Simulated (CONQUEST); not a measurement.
**MgO: density-of-states run**

The run: density-of-states run of MgO (Fm-3m, 4 atoms in the cell). Method and program: Kohn-Sham DFT of a periodic cell, revPBE, PseudoDojo NC PBE, no spin polarisation (CONQUEST 1.3).

The structure derives from a Materials Project entry.

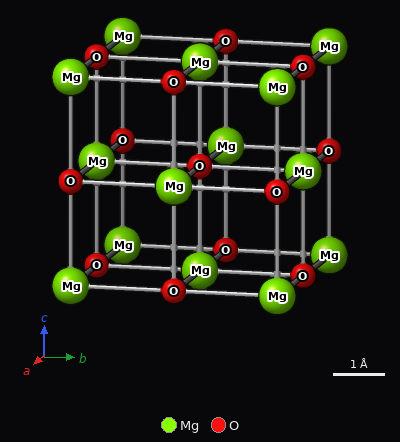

Figure 1. The input geometry (ball-and-stick view of the cell 2 times as large as that of the calculation, set on its symmetry axes, seen slightly off an axis). Near neighbours in the crystal (not all of them lie inside the picture): Mg has 6 O at 2.10 Å; O has 6 Mg at 2.10 Å.

### Input file
```
IO.Title MgO
IO.Coordinates coords.dat
IO.FractionalAtomicCoords F
IO.Iprint 2
IO.Iprint_init 1
General.NumberOfSpecies 2
General.PseudopotentialType hamann
General.FunctionalType 102
General.DifferentFunctional T
AtomMove.TypeOfRun static
AtomMove.FullStress T
Grid.GridCutoff 120
DM.SolutionMethod diagon
Diag.MPMesh T
Diag.GammaCentred T
Diag.MPMeshX 8
Diag.MPMeshY 8
Diag.MPMeshZ 5
Diag.kT 0.00183747
minE.SCTolerance 1e-6
SC.MaxIters 100
IO.AtomChargeOutput T
IO.writeDOS T
IO.write_proj_DOS T
IO.DumpChargeDensity T
IO.DumpTotPot T
%block ChemicalSpeciesLabel
1 24.310 Mg
2 16.000 O
%endblock
```

Launched with:
```bash
Conquest, then PostProcessCQ with the Process lines added to Conquest_input
```

### Output
```
Simulation cell dimensions:     5.6042 a0 x     5.6042 a0 x     7.9255 a0

      Atomic coordinates (a0)
         Atom         X         Y         Z  Species
            1    0.0000    0.0000    0.0000        1
            2    2.8021    2.8021    3.9628        1
            3    0.0000    0.0000    3.9628        2
            4    2.8021    2.8021    0.0000        2

         Monkhorst-Pack mesh:   8 x   8 x   5 gamma-centred
        This calculation includes non-local pseudopotentials,
         with a maximum core radius of      9.03060065

    Job title: MgO
    Job to be run: static calculation

    Ground state search:
      Support functions represented with PAO basis
      1:1 PAO to SF mapping
      Non-spin-polarised electrons
      Solving for the K matrix using diagonalisation
      Using Fermi-Dirac smearing

    Integration grid size:     32 x   32 x   40

    Integration grid spacing:  0.175 a0 x 0.175 a0 x 0.198 a0

    Number of species:  2
    --------------------------------------------------------
    |   #  mass (au)  Charge (e)  SF Rad (a0)  NSF  Label  |
    --------------------------------------------------------
    |   1     24.310      10.000        9.312    9  Mg     |
    |   2     16.000       6.000        5.152   13  O      |
    --------------------------------------------------------
          SCF tolerance:                 0.00000100
          SCF iterations:               100

    The functional used will be GGA revPBE98

           radial cut-off to be used is taken to be max PAO cut-off radius for this species:    9.030601

           greatest ang. mom. for making density from PAOs:  1

           radial cut-off to be used is taken to be max PAO cut-off radius for this species:    4.914330

           greatest ang. mom. for making density from PAOs:  2
    Minimum blocs/proc is      640. Maximum blocs/proc is      640
    set_atom_dens: In set_atomic_density, electrons :      32.000000000000
 matrix_size & matrix_size_padH =           44          44

    Screened ion int: energy:    -115.279976602372 Ha

    new_SC_potl: Starting.  Tolerance:  0.10000E-05

    PulayMixSC: Starting Pulay mixing, A_up =  0.500 A_dn =  0.500
    PulayMixSC: Spin non-polarised calculation.
          Harris-Foulkes Energy            :      -152.256620191613138 Ha
          (TS=0 as O(N) or entropic contribution is negligible)
          DFT Total Energy                 :      -151.990594181009186 Ha
          Total number of electrons        :        31.999999999998938
    PulayMixSC: Pulay iteration     1 residual:              0.81372E-02
          Harris-Foulkes Energy            :      -152.161280819106338 Ha
          (TS=0 as O(N) or entropic contribution is negligible)
          DFT Total Energy                 :      -152.134369372635348 Ha
          Total number of electrons        :        32.000007338399904
    PulayMixSC: Pulay iteration     2 residual:              0.41188E-02
          Harris-Foulkes Energy            :      -152.151320015783881 Ha
          (TS=0 as O(N) or entropic contribution is negligible)
          DFT Total Energy                 :      -152.151224742339537 Ha
          Total number of electrons        :        32.000008958817737
    PulayMixSC: Pulay iteration     3 residual:              0.13204E-02
          Harris-Foulkes Energy            :      -152.151424450021182 Ha
          (TS=0 as O(N) or entropic contribution is negligible)
          DFT Total Energy                 :      -152.151412005094073 Ha
          Total number of electrons        :        32.000013097212005
    PulayMixSC: Pulay iteration     4 residual:              0.72401E-04
          Harris-Foulkes Energy            :      -152.151414744542109 Ha
          (TS=0 as O(N) or entropic contribution is negligible)
          DFT Total Energy                 :      -152.151414375367381 Ha
          Total number of electrons        :        32.000012819827219
    PulayMixSC: Pulay iteration     5 residual:              0.21604E-04
          Harris-Foulkes Energy            :      -152.151414870333554 Ha
          (TS=0 as O(N) or entropic contribution is negligible)
          DFT Total Energy                 :      -152.151414875100983 Ha
          Total number of electrons        :        32.000012892952334
    PulayMixSC: Pulay iteration     6 residual:              0.11382E-05
          Harris-Foulkes Energy            :      -152.151414875997745 Ha
          (TS=0 as O(N) or entropic contribution is negligible)
          DFT Total Energy                 :      -152.151414875410325 Ha
          Total number of electrons        :        32.000012888575455
    PulayMixSC: Pulay iteration     7 residual:              0.54632E-06
    PulayMixSC: Reached SCF tolerance of  0.54632E-06 after      7 iterations
      | Number of electrons      =        32.000013
      |* band energy as 2Tr[K.H] =       -42.450359718624078 Ha
      |  screened ion-ion energy =      -115.279976602371775 Ha
      |  Ha correction           =        -0.171338865734752 Ha
      |  XC correction           =         5.750280819081756 Ha
      |* Harris-Foulkes energy   =      -152.151414875997745 Ha
      |* DFT total energy        =      -152.151414875410325 Ha
      |  estimated accuracy      =        -0.000000000587420 Ha
    get_E_and_F: Change in energy during last step of electronic optimisation: -0.56642E-08

    BIBLIOGRAPHY: Please consider citing the following references in the conquest.bib file

    CONQUEST:         Bowler2002pt, Miyazaki2004, Nakata2020
    Basis:            Bowler2019
    DM:               Bowler:2006xr
    Pseudopotentials: Hamann2013, Bowler2019
    XC functional:    Zhang1998

    Warnings written to file Conquest_warnings; please check
```

### File coords.dat
```
    5.6041865540     0.0000000000     0.0000000000
    0.0000000000     5.6041865540     0.0000000000
    0.0000000000     0.0000000000     7.9255166296
4
  0.0000000000   0.0000000000   0.0000000000 1 T T T
  2.8020932770   2.8020932770   3.9627583148 1 T T T
  0.0000000000   0.0000000000   3.9627583148 2 T T T
  2.8020932770   2.8020932770   0.0000000000 2 T T T
```

### File PostProcessCQ.log
```
CONQUEST charge density conversion and STM image simulation

D. R. Bowler (UCL) and A. Nakata (NIMS)

  Creating projected density of states (pDOS); also generating DOS

  Calculating density of states (DOS)
    Reading k-points from eigenvalues file, not setting from input file
    Fermi level:     -0.26530 Ha   (=    -7.219 eV)
  Reading bands between   -0.100E+13Ha and    0.100E+13Ha
  Bands     1 to    44 were written out by CONQUEST
  DOS lower limit set by user:     -0.86530 Ha
  DOS upper limit set by user:      0.13470 Ha
  Sigma set by user:     0.002000 Ha
  Dividing DOS into   501 bins of width     0.002032 Ha
 iDOS_low is    10.000000000000092
  DOS between      -0.873 Ha and Ef integrates to       12.000 electrons
  DOS between      -0.873 Ha and       0.143 Ha integrates to       17.772 electrons

  Calculating projected density of states (DOS)
    Resolving in l
    Producing pDOS for all atoms in cell
  Opening block file: hilbert_make_blk.dat
  Original run on        1 processors
  Results of integrating pDOS between      -0.873 and       0.143 Ha (electrons per atom).
       Atom       Total        l=0        l=1        l=2
          1       0.707      0.307      0.400      0.000
          2       0.707      0.307      0.400      0.000
          3       5.293      0.014      5.264      0.015
          4       5.293      0.014      5.264      0.015
  Integrated pDOS:      12.000 electrons
```

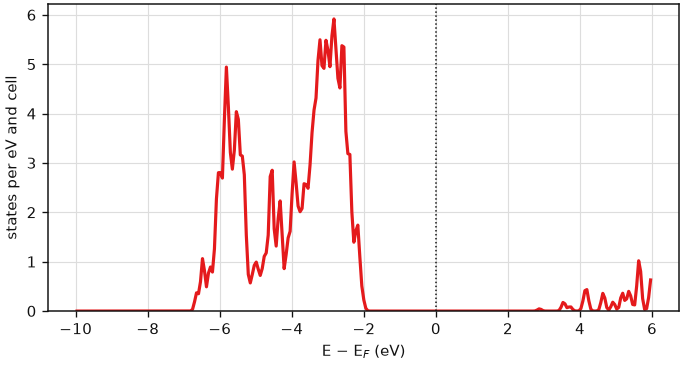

Figure 2. Density of states from the levels on the mesh of the run, whose fine structure reflects that mesh, with energies from the Fermi level of the run. At the top of the window the curve may fall because the computed bands end.

### Summary

| quantity | value |
| --- | --- |
| outcome | converged |
| space group (tolerance 0.01 Å) | Fm-3m (225) |
| electrons treated | 32 |
| free energy | −4140.2509 eV |
| Fermi energy of the self-consistent step | −7.219 eV |
| gap on the k-point mesh | 4.91 eV |
| hardware | 1 thread of AMD EPYC (Zen 5), 16 GiB of memory available, shared host |
| wall time | 55 s |
| peak memory | 0.44 GiB |

Further notes kept with the run: read_and_write: Functional in input file differs to pseudopotential but proceeding: 102 101. Points of doubt noted for this run: potential of other functional.
